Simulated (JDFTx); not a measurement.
## Geometry relaxation of Cs (part 2 of 2)

Continued. System: Cs (1 atom in the cell). Method: Kohn-Sham DFT of a periodic cell, r2SCAN, SG15-PBE-1.2, no spin polarisation (JDFTx 1.7.0 (patched build)); cutoff 1088.45 eV, 3×3×3 k-mesh, fermi-dirac of 0.05 eV. The structure derives from a Materials Project entry.

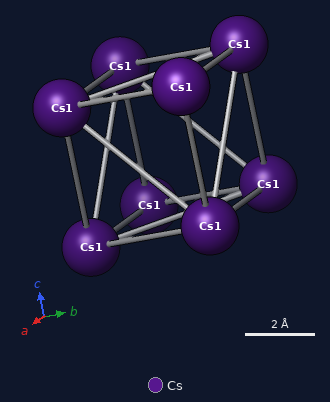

*The geometry at step 2 of the log (ball-and-stick view of the cell of the calculation, seen slightly off an axis; atoms are numbered from 1 in the order of the input).*

### The program's output, continued
```
-------------------------------------
     Etot =      -20.2039227975381763
       TS =        0.0004659020433021
-------------------------------------
        F =      -20.2043886995814788

LatticeMinimize: Iter:   1  F: -20.204388699581479  |grad|_K:  2.728e-04  alpha:  3.100e+01  linmin: -1.000e+00

-------- Electronic minimization -----------
Will mix electronic and kinetic density at each iteration.
	FillingsUpdate:  mu: +0.062543215  nElectrons: 9.000000
	FillingsUpdate:  mu: +0.067014548  nElectrons: 9.000000
SCF: Cycle:  0   F: -20.203938753952876   dF: -2.881e-03   |Residual|: 3.810e-02   |deigs|: 3.579e-04
	FillingsUpdate:  mu: +0.067332742  nElectrons: 9.000000
SCF: Cycle:  1   F: -20.204175462951355   dF: -2.367e-04   |Residual|: 2.256e-02   |deigs|: 4.174e-03
	FillingsUpdate:  mu: +0.067182648  nElectrons: 9.000000
[... 10 further cycles ...]
SCF: Cycle: 12   F: -20.204410730063021   dF: -5.028e-10   |Residual|: 2.464e-05   |deigs|: 1.357e-04
	FillingsUpdate:  mu: +0.066882007  nElectrons: 9.000000
SCF: Cycle: 13   F: -20.204410730366693   dF: -3.037e-10   |Residual|: 6.153e-05   |deigs|: 1.097e-04
SCF: Converged (|Delta E|<1.000000e-09 for 2 iters).

Setting wave functions to eigenvectors of Hamiltonian
# Lattice vectors:
R =
[            0      7.38498      7.38498  ]
[      7.38498            0      7.38498  ]
[      7.38498      7.38498            0  ]
unit cell volume = 805.523

# Strain tensor in Cartesian coordinates:
[   -0.0102252            0            0  ]
[            0   -0.0102252            0  ]
[            0            0   -0.0102252  ]

# Stress tensor in Cartesian coordinates [Eh/a0^3]:
[ -6.95457e-09            0            0  ]
[            0 -6.95457e-09            0  ]
[            0            0 -6.95457e-09  ]

# Ionic positions in lattice coordinates:
ion Cs   0.000000000000000   0.000000000000000   0.000000000000000 1

# Forces in Cartesian coordinates:
force Cs   0.000000000000000  -0.000000000000000   0.000000000000000 1

# Energy components:
   Eewald =      -12.5719307543782097
       EH =        5.1060791050164021
     Eloc =      -18.1711674292618177
      Enl =        3.4586212822132301
      Exc =       -3.1494713020035654
       KE =        5.1239240039204841
-------------------------------------
     Etot =      -20.2039450944934771
       TS =        0.0004656358732168
-------------------------------------
        F =      -20.2044107303666927

LatticeMinimize: Iter:   2  F: -20.204410730366693  |grad|_K:  1.032e-06  alpha:  1.000e+00  linmin:  1.000e+00

-------- Electronic minimization -----------
Will mix electronic and kinetic density at each iteration.
	FillingsUpdate:  mu: +0.066882007  nElectrons: 9.000000
	FillingsUpdate:  mu: +0.066865452  nElectrons: 9.000000
SCF: Cycle:  0   F: -20.204410717449871   dF: -3.488e-08   |Residual|: 1.314e-04   |deigs|: 9.533e-05
	FillingsUpdate:  mu: +0.066863966  nElectrons: 9.000000
SCF: Cycle:  1   F: -20.204410725314531   dF: -7.865e-09   |Residual|: 7.529e-05   |deigs|: 7.577e-05
	FillingsUpdate:  mu: +0.066864164  nElectrons: 9.000000
SCF: Cycle:  2   F: -20.204410726470137   dF: -1.156e-09   |Residual|: 1.285e-05   |deigs|: 9.281e-05
	FillingsUpdate:  mu: +0.066865165  nElectrons: 9.000000
SCF: Cycle:  3   F: -20.204410727257841   dF: -7.877e-10   |Residual|: 8.385e-06   |deigs|: 7.842e-05
	FillingsUpdate:  mu: +0.066866509  nElectrons: 9.000000
SCF: Cycle:  4   F: -20.204410727984516   dF: -7.267e-10   |Residual|: 3.202e-06   |deigs|: 1.421e-04
SCF: Converged (|Delta E|<1.000000e-09 for 2 iters).

Setting wave functions to eigenvectors of Hamiltonian
LatticeMinimize: 	Wolfe criterion not satisfied: alpha: 1  (E-E0)/|gdotd0|: 3.97066  gdotd/gdotd0: -5.1029 (taking cubic step)

-------- Electronic minimization -----------
Will mix electronic and kinetic density at each iteration.
	FillingsUpdate:  mu: +0.066866509  nElectrons: 9.000000
	FillingsUpdate:  mu: +0.066882510  nElectrons: 9.000000
SCF: Cycle:  0   F: -20.204410721400478   dF: -2.962e-08   |Residual|: 1.209e-04   |deigs|: 5.025e-05
	FillingsUpdate:  mu: +0.066883776  nElectrons: 9.000000
SCF: Cycle:  1   F: -20.204410728100306   dF: -6.700e-09   |Residual|: 6.947e-05   |deigs|: 2.875e-05
	FillingsUpdate:  mu: +0.066883356  nElectrons: 9.000000
SCF: Cycle:  2   F: -20.204410729063415   dF: -9.631e-10   |Residual|: 1.189e-05   |deigs|: 2.562e-05
	FillingsUpdate:  mu: +0.066882394  nElectrons: 9.000000
SCF: Cycle:  3   F: -20.204410729752642   dF: -6.892e-10   |Residual|: 7.764e-06   |deigs|: 1.238e-05
SCF: Converged (|Delta E|<1.000000e-09 for 2 iters).

Setting wave functions to eigenvectors of Hamiltonian
LatticeMinimize: 	Wolfe criterion not satisfied: alpha: 0.0590378  (E-E0)/|gdotd0|: 1.02351  gdotd/gdotd0: -0.106117 (taking cubic step)

-------- Electronic minimization -----------
Will mix electronic and kinetic density at each iteration.
	FillingsUpdate:  mu: +0.066882394  nElectrons: 9.000000
	FillingsUpdate:  mu: +0.066881099  nElectrons: 9.000000
SCF: Cycle:  0   F: -20.204410729883477   dF: -1.673e-10   |Residual|: 1.103e-06   |deigs|: 7.664e-06
	FillingsUpdate:  mu: +0.066881145  nElectrons: 9.000000
SCF: Cycle:  1   F: -20.204410730594894   dF: -7.114e-10   |Residual|: 7.645e-06   |deigs|: 1.920e-05
SCF: Converged (|Delta E|<1.000000e-09 for 2 iters).

Setting wave functions to eigenvectors of Hamiltonian
LatticeMinimize: 	Wolfe criterion not satisfied: alpha: 0.000552746  (E-E0)/|gdotd0|: -0.380371  gdotd/gdotd0: 1.05531 (taking cubic step)

-------- Electronic minimization -----------
Will mix electronic and kinetic density at each iteration.
	FillingsUpdate:  mu: +0.066881145  nElectrons: 9.000000
	FillingsUpdate:  mu: +0.066882142  nElectrons: 9.000000
SCF: Cycle:  0   F: -20.204410730604337   dF: -9.457e-12   |Residual|: 5.240e-07   |deigs|: 4.665e-06
	FillingsUpdate:  mu: +0.066882141  nElectrons: 9.000000
SCF: Cycle:  1   F: -20.204410730650892   dF: -4.655e-11   |Residual|: 1.727e-06   |deigs|: 4.285e-06
SCF: Converged (|Delta E|<1.000000e-09 for 2 iters).

Setting wave functions to eigenvectors of Hamiltonian
# Lattice vectors:
R =
[            0      7.38498      7.38498  ]
[      7.38498            0      7.38498  ]
[      7.38498      7.38498            0  ]
unit cell volume = 805.523

# Strain tensor in Cartesian coordinates:
[   -0.0102252            0            0  ]
[            0   -0.0102252            0  ]
[            0            0   -0.0102252  ]

# Stress tensor in Cartesian coordinates [Eh/a0^3]:
[  3.10444e-08            0            0  ]
[            0  3.10444e-08            0  ]
[            0            0  3.10444e-08  ]

# Ionic positions in lattice coordinates:
ion Cs   0.000000000000000   0.000000000000000   0.000000000000000 1

# Forces in Cartesian coordinates:
force Cs   0.000000000000000  -0.000000000000000   0.000000000000000 1

# Energy components:
   Eewald =      -12.5719305213775758
       EH =        5.1060917577201188
     Eloc =      -18.1711980251102503
      Enl =        3.4586360764677759
      Exc =       -3.1494743232094904
       KE =        5.1239299421563294
-------------------------------------
     Etot =      -20.2039450933530915
       TS =        0.0004656372978006
-------------------------------------
        F =      -20.2044107306508920

LatticeMinimize: Iter:   3  F: -20.204410730650892  |grad|_K:  4.608e-06  alpha:  5.529e-04  linmin:  1.000e+00

-------- Electronic minimization -----------
Will mix electronic and kinetic density at each iteration.
	FillingsUpdate:  mu: +0.066882141  nElectrons: 9.000000
	FillingsUpdate:  mu: +0.066884016  nElectrons: 9.000000
SCF: Cycle:  0   F: -20.204410730417258   dF: -6.587e-11   |Residual|: 1.735e-06   |deigs|: 1.292e-06
	FillingsUpdate:  mu: +0.066884018  nElectrons: 9.000000
SCF: Cycle:  1   F: -20.204410730815255   dF: -3.980e-10   |Residual|: 1.395e-05   |deigs|: 1.379e-06
SCF: Converged (|Delta E|<1.000000e-09 for 2 iters).

Setting wave functions to eigenvectors of Hamiltonian
# Lattice vectors:
R =
[            0      7.38495      7.38495  ]
[      7.38495            0      7.38495  ]
[      7.38495      7.38495            0  ]
unit cell volume = 805.514

# Strain tensor in Cartesian coordinates:
[   -0.0102288            0            0  ]
[            0   -0.0102288            0  ]
[            0            0   -0.0102288  ]

# Stress tensor in Cartesian coordinates [Eh/a0^3]:
[ -2.48204e-08            0            0  ]
[            0 -2.48204e-08            0  ]
[            0            0 -2.48204e-08  ]

# Ionic positions in lattice coordinates:
ion Cs   0.000000000000000   0.000000000000000   0.000000000000000 1

# Forces in Cartesian coordinates:
force Cs   0.000000000000000   0.000000000000000  -0.000000000000000 1

# Energy components:
   Eewald =      -12.5719758525771468
       EH =        5.1060398283356978
     Eloc =      -18.1710719958634392
      Enl =        3.4586192360407830
      Exc =       -3.1494693830941625
       KE =        5.1239130736032541
-------------------------------------
     Etot =      -20.2039450935550136
       TS =        0.0004656372602429
-------------------------------------
        F =      -20.2044107308152547

LatticeMinimize: Iter:   4  F: -20.204410730815255  |grad|_K:  3.684e-06  alpha:  1.000e+00  linmin:  1.000e+00
LatticeMinimize: Converged (|Delta F|<1.000000e-06 for 2 iters).

Dumping 'run.eigStats' ...
	eMin: -0.836821 at state 0 ( [ +0.000000 +0.000000 +0.000000 ] spin 0 )
	HOMO: +0.064854 at state 2 ( [ +0.000000 +0.333333 +0.333333 ] spin 0 )
	mu  : +0.066884
	LUMO: +0.101659 at state 3 ( [ +0.000000 +0.333333 -0.333333 ] spin 0 )
	eMax: +0.242045 at state 2 ( [ +0.000000 +0.333333 +0.333333 ] spin 0 )
	HOMO-LUMO gap: +0.036804
	Optical gap  : +0.067254 at state 2 ( [ +0.000000 +0.333333 +0.333333 ] spin 0 )
Done!
```

### Trajectory as extended XYZ (Å, eV, eV/Å), 5 frames, from step=0 to step=4
```
1
Lattice="0.0000 3.9483 3.9483 3.9483 0.0000 3.9483 3.9483 3.9483 0.0000" Properties=species:S:1:pos:R:3:forces:R:3 step=0 energy=-549.78936
Cs    0.0000    0.0000    0.0000    0.0000   0.0000   0.0000
1
Lattice="0.0000 3.9462 3.9462 3.9462 0.0000 3.9462 3.9462 3.9462 0.0000" Properties=species:S:1:pos:R:3:forces:R:3 step=1 energy=-549.78942
Cs    0.0000    0.0000    0.0000    0.0000   0.0000   0.0000
1
Lattice="0.0000 3.9080 3.9080 3.9080 0.0000 3.9080 3.9080 3.9080 0.0000" Properties=species:S:1:pos:R:3:forces:R:3 step=2 energy=-549.79002
Cs    0.0000    0.0000    0.0000    0.0000   0.0000   0.0000
1
Lattice="0.0000 3.9080 3.9080 3.9080 0.0000 3.9080 3.9080 3.9080 0.0000" Properties=species:S:1:pos:R:3:forces:R:3 step=3 energy=-549.79002
Cs    0.0000    0.0000    0.0000    0.0000   0.0000   0.0000
1
Lattice="0.0000 3.9079 3.9079 3.9079 0.0000 3.9079 3.9079 3.9079 0.0000" Properties=species:S:1:pos:R:3:forces:R:3 step=4 energy=-549.79002
Cs    0.0000    0.0000    0.0000    0.0000   0.0000   0.0000
```

This output came from the following input.

### The input
```
include Cs.lattice
coords-type Lattice
include Cs.ionpos

ion-species pseudo/Cs.upf
elec-cutoff 40
elec-ex-corr mgga-x-r2scan mgga-c-r2scan
kpoint-folding 3 3 3
elec-smearing Fermi 0.0018374661
elec-n-bands 10
electronic-SCF nIterations 100 energyDiffThreshold 1e-09
electronic-minimize nIterations 30 energyDiffThreshold 1e-7
forces-output-coords Cartesian
lattice-minimize nIterations 40 energyDiffThreshold 1e-6

dump-name run.$VAR
dump End Ecomponents EigStats BandEigs Kpoints Forces Stress
```

### File Cs.lattice
```
lattice \
    0.0000000000     7.4612731967     7.4612731967 \
    7.4612731967     0.0000000000     7.4612731967 \
    7.4612731967     7.4612731967     0.0000000000
```

### File Cs.ionpos
```
ion Cs     0.0000000000     0.0000000000     0.0000000000 1
```

Run as:
```bash
jdftx -c 1 -i Cs.in -o Cs.out
```

### Summary

```csv
quantity,value
outcome,converged
space group (tolerance 0.01 Å),Fm-3m (225)
electrons treated,9
free energy,−549.7900 eV
Fermi energy,1.820 eV
gap on the k-point mesh,none (metallic)
pressure,0.00 GPa
final volume,119.36 Å³
largest force (length of the vector) at the end,under 0.001 eV/Å
final cell,"a = 5.527 Å, b = 5.527 Å, c = 5.527 Å, α = 60.00°, β = 60.00°, γ = 60.00°"
hardware,"1 thread of Intel Xeon @ 2.50GHz (Skylake/Cascade Lake), 32 GiB of memory available, shared host"
```

### Notes

Points of doubt noted for this run: coarse mesh; metagga forces on grid.
